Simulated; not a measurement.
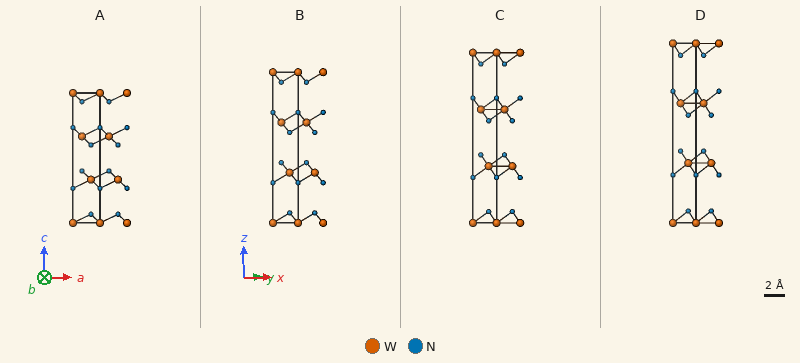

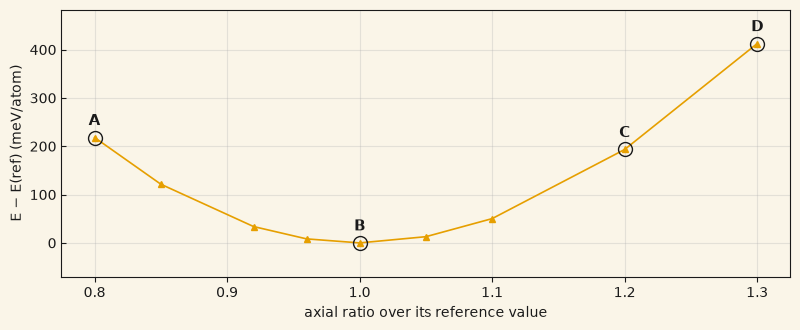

A crystal of WN2 (R-3m): the ratio of the cell's length along z to its lengths across, counted as 1 for the reference, is changed at fixed volume (a c/a path), with the atoms kept at their fractional coordinates. x, y and z are the Cartesian axes of the input. The lettered frames are marked on the plot. The picture is a ball-and-stick view of the conventional cell (3 times the calculation's cell), repeated 2 × 2 × 1 with one cell outlined, seen along the b axis. Lengths and directions refer to the drawn axes.

Theory: DFT PBEsol, scalar-relativistic, plane waves, PAW. Set-up: plane-wave cutoff 420 eV; k-point mesh 12 × 12 × 12; occupations gaussian; smearing width 0.03 eV; no spin polarisation. Energies (free energies at the smearing named) are counted from the relaxed crystal.

Q: What does the scan show?

A: Of the computed points the lowest is at the relative ratio 1.00, 0 meV/atom. The distortion keeps the space group R-3m. At the relative ratio 1.30 the cell of the drawing goes a 2.992 → 2.741 Å, b 2.992 → 2.741 Å, c 15.547 → 18.518 Å. The band gap on the mesh, 0.23 eV in the reference, closes at 0.80, 0.85, 1.30.

The computed points:

```tsv
axial ratio over its reference value	E − E(ref) (meV/atom)
0.80	218
0.85	121
0.92	34
0.96	8
1.00	0
1.05	13
1.10	50
1.20	193
1.30	412
```

Time and hardware: 9 of the runs behind this (PBEsol single point; inputs of 3 atoms) needed 5.6 to 11 s of wall time each (median 6.7 s), on one thread of Arm Neoverse V1. Launch command: `dft run input.yaml --threads 1 --pin off --max-ram 2560MiB --backend cpu --events-out ev --progress --plain --runs-dir out`. The hosts were shared, so the times are rough. The program was a development build.
